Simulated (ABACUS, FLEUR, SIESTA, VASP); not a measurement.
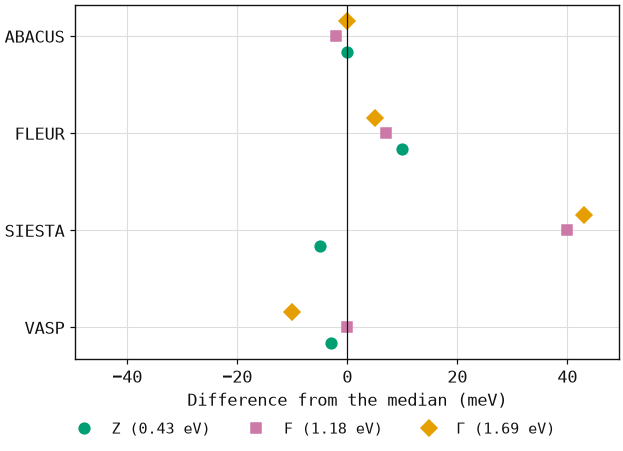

Lowest conduction level at each named k point, counted from the valence-band top at Z, for InSe, space group R3m (No. 160), 4 atoms in the primitive cell; a = 4.000 Å, c = 25.320 Å (hexagonal axes). Four programs ran PBE (no spin polarisation, no spin-orbit coupling) on the same cell and 8×8×8 k mesh. The plot shows each result less the median of the plane-wave and all-electron runs, which the legend gives. In reduced coordinates of the cell that was run, Z is (0.5, 0.5, 0.5) and F is (0.5, 0.5, 0).

> What spread should one expect between these programs?

The plane-wave and all-electron programs (ABACUS, VASP and FLEUR) agree within 16 meV at these points; their potentials differ as well, also in the shells treated as valence. SIESTA departs by up to +43 meV (at Γ).

```
program          kind  valence electrons  Z (eV)  F (eV)  Γ (eV)
   VASP   plane waves                 38   0.429   1.185   1.683
 SIESTA   local basis                 58   0.427   1.225   1.736
  FLEUR  all-electron                  –   0.442   1.192   1.698
 ABACUS   plane waves                 58   0.432   1.183   1.693
```

Settings. VASP PAW PBE potentials, release 64 (In_d, Se), 520 eV cutoff, Fermi-Dirac smearing of 0.05 eV (VASP 6.6.1). PseudoDojo 0.4 standard (PBE files), Fermi-Dirac smearing of 0.05 eV (SIESTA 5.4.2). all-electron, Fermi-Dirac smearing of 0.05 eV (FLEUR MaX-R8.1 (patched build s14)). PseudoDojo NC SR 0.4.1 PBE standard, 1184 eV cutoff, Fermi-Dirac smearing of 0.05 eV (ABACUS 3.10.1).

Spin-orbit coupling is left out, which matters for In and Se. LDA, GGA and most meta-GGA functionals understate gaps. SIESTA: the basis of atomic orbitals isn't converged, which shifts gaps and empty levels.

Wall times with 4 atoms in the input: PBE single point in SIESTA, 7.8 min on one thread. Time covers all that its run computed. The hosts were shared with other jobs, which can slow a run.
